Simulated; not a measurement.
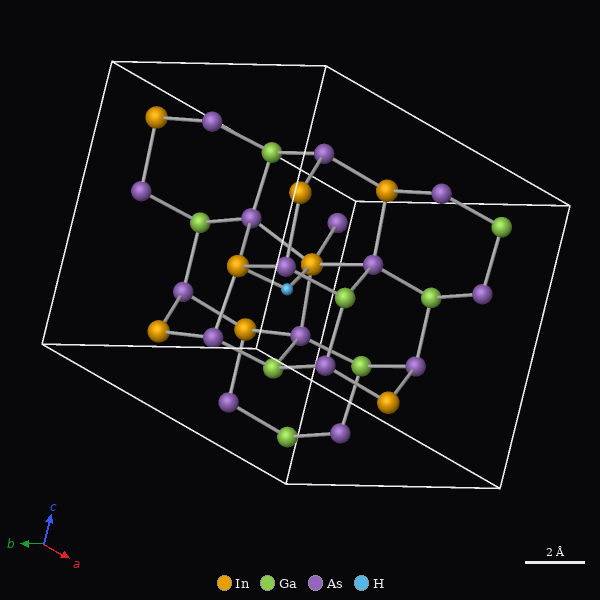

A ball-and-stick rendering, viewed from a general direction. The supercell is outlined; an atom on or near a face, edge or corner is repeated at each equivalent position. The host is InGaAs2, in a cell of 32 sites, and the cell is neutral.

Q: What imperfection does the supercell contain?

A: An interstitial hydrogen atom. It is bonded to two In in a bent arrangement at about 2.1 Å.

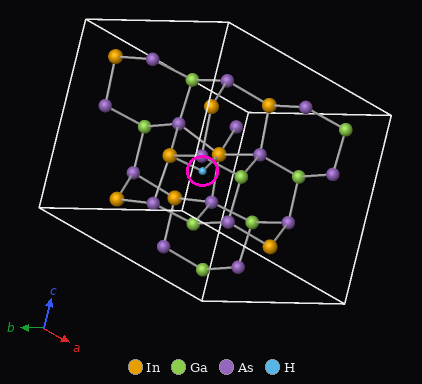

The same cell with a ring at the defect's site.

The atoms were relaxed in the host's cell with the program, DFT PBE, scalar-relativistic, plane waves, PAW.

Run time: the PBE relaxation behind this (33 atoms in its input) took 16 min on 4 threads of Arm Neoverse V1, with a peak memory of 4.8 GiB. The machine was shared with other jobs. The program was a development build.
